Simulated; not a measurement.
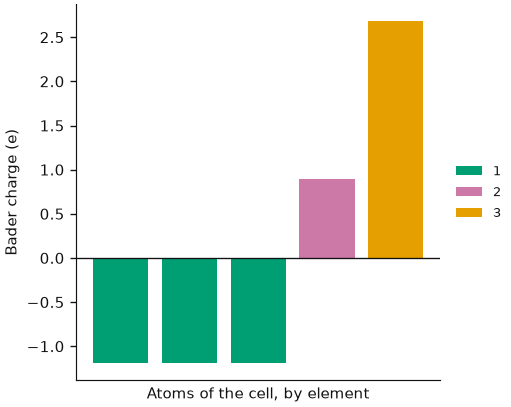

Bader charges of the atoms (positive: electrons lost).

The material is KIO3, space group R3m, 5 atoms in the cell.

DFT r2SCAN, scalar-relativistic, plane waves, PAW, no spin polarisation, 6×6×6 k mesh, 500 eV cutoff, Gaussian smearing of 0.02 eV.

### Which number is which element?

1 is O; 2 is K; 3 is I. The Bader charges are I +2.68 e, K +0.89 e and O −1.19 e.

The r2SCAN single point behind this (5 atoms in its input) took 2 min of wall time on one thread of Arm Neoverse V2. The host was shared, so the time is rough. The program was a development build.
